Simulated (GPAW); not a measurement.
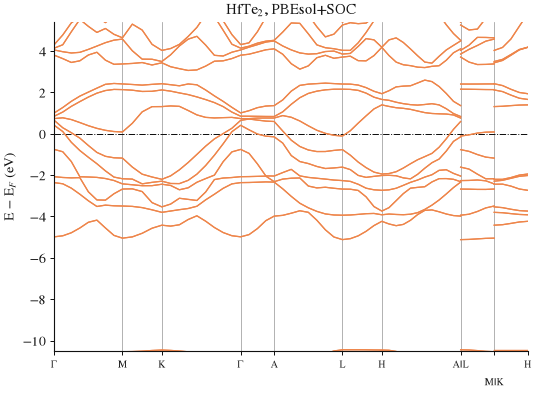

Band structure. Energies are counted from the Fermi level.

Question: What lattice type does the k path imply?

Answer: A hexagonal (primitive) lattice: the path Γ–M–K–Γ–A–L–H–A|L–M|K–H runs through the special points of its Brillouin zone.

System: CdI2-type HfTe$_{2}$, space group P-3m1, 3 atoms in the cell; a = 3.992 Å, c = 7.032 Å (hexagonal axes).

GPAW 26.7.0; PBEsol, PAW data sets generated in the run's folder for this functional, spin-orbit coupling, no magnetisation, 8×8×4 k mesh, 600 eV cutoff, Fermi-Dirac smearing of 0.05 eV.

Question: Is there a gap at the Fermi level?

Answer: A metal: 6 spinor bands cross the Fermi level along this path (the two partners of a degenerate pair count as two).

Question: By band count a gap could open at this filling. What closes it?

Answer: The last band that the electron count would fill rises to 0.71 eV above the Fermi level between Γ and A, leaving holes there, and the next band dips to 0.11 eV below it at L, holding electrons: an overlap of 0.82 eV.

Question: Which levels at K lie nearest to the Fermi level?

Answer: At K the nearest levels lie 2.20 eV below and 1.31 eV above the Fermi level.

Spin-orbit coupling was added after a scalar SCF, so levels and gaps hold it while energy, forces, pressure and moments don't. This program's spin-orbit splittings come out too wide for heavy elements. The cell is a database's computed one. Bands are joined in order of energy, so crossings between the computed points show as kinks or gaps.

Time and hardware: the PBEsol band structure behind this (3 atoms in its input) needed 1.7 min on one thread of Arm Neoverse V2. The host was shared with other jobs, which can slow a run.
